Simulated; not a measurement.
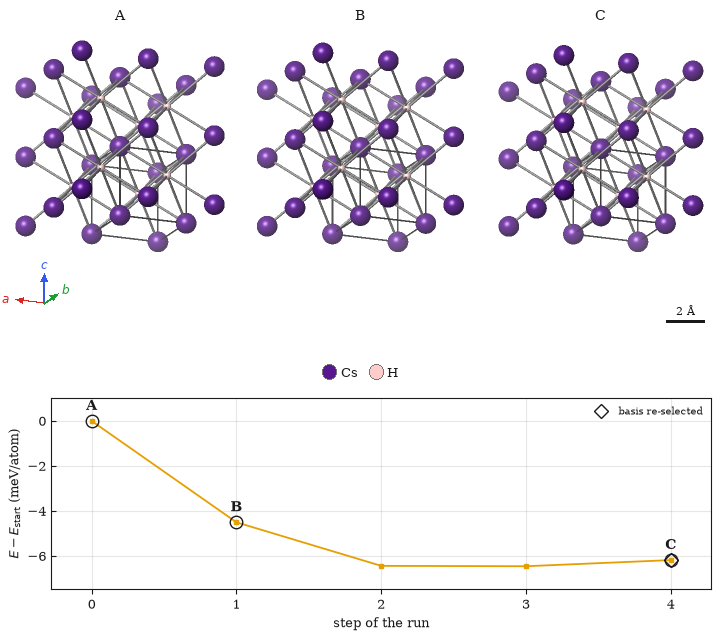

Frames of a relaxation of a crystal of CsH (built on the database structure type), marked on the history of the run. A ball-and-stick model of the cell of the calculation, repeated 2 × 2 × 2 with one cell outlined, seen from a free direction.

Method: DFT, PBEsol, plane waves, PAW. Settings: plane-wave cutoff 420 eV; k-point mesh 6 × 6 × 6; occupations fermi dirac; smearing width 0.03 eV; no spin polarisation; cell and atoms relaxed; force threshold 0.01 eV/Å; at most 120 steps.

Question: What happens along the run?

Answer: Over 3 accepted moves (4 points after the start) the energy falls by 6.2 meV per atom. All forces vanish by symmetry, so only the cell relaxes. The pressure goes from −0.92 to 0.00 GPa. At 1 point the geometry stayed and the basis and grid were re-selected for the new cell (energy shift of 0.3 meV per atom at most each time). No atom moves by more than 0.005 Å relative to the cell. The drawn cell changes as follows: a = b = c 3.818 → 3.725 Å (−2.5 %); the volume changes by −7.2 %. Among the contacts that change: Cs–H 3.307 → 3.226 Å. The space group stays Pm-3m (No. 221). The run took 2.7 s on 2 threads of Arm Neoverse V2, on a shared host, peak memory 0.29 GiB. From step 0 to 1: volume −3.4 %, energy −4.5 meV per atom. From step 1 to 4: volume −3.9 %, energy −1.7 meV per atom.

```
step  E − E(0), meV/atom  pressure, GPa  volume, Å³/atom                      note
   0                0.00          -0.92           27.837                          
   1               -4.50          -0.53           26.885                          
   2               -6.43           0.09           25.697                          
   3               -6.45           0.01           25.837                          
   4               -6.18           0.00           25.837  same geometry, new basis
```
